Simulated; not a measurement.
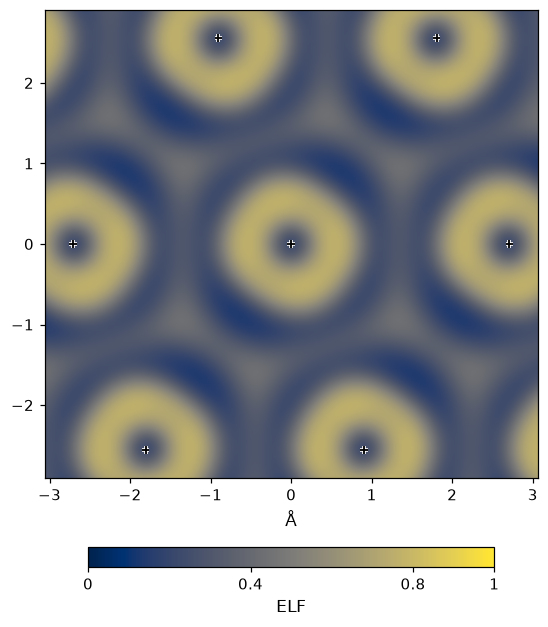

The ELF on a plane through atoms (crosses mark nuclei in the plane).

Level of theory: DFT PBEsol, scalar-relativistic, plane waves, PAW.

Candidates:
A. Au, a = 4.80 Å, b = 4.80 Å, c = 2.73 Å, α = 90.00°, β = 90.00°, γ = 120.00°. Space group R-3m; a cell that goes back to a database of computed crystals (as listed there, or changed since), not necessarily the ambient phase; computed pressure about −8 GPa in this cell; computed without spin polarisation.
B. Mo, a = 5.42 Å, b = 5.42 Å, c = 5.42 Å, α = 109.47°, β = 109.47°, γ = 109.47°. Space group Im-3m; computed without spin polarisation.

Which system is this?

Answer. Candidate B: Mo on the (001) plane of the calculation cell, which holds Mo. Mo–Mo (2.71 Å): the ELF is about 0.30 at the midpoint; no localised pair shows between them.

Time and hardware: of two timed runs behind this (PBEsol single point), the shorter needed 30 s of wall time and the longer 35 s, on 1 to 2 threads of Arm Neoverse V1 or Intel Xeon at 2.5 GHz (Skylake/Cascade Lake). The hosts were shared, and the program was a development build.
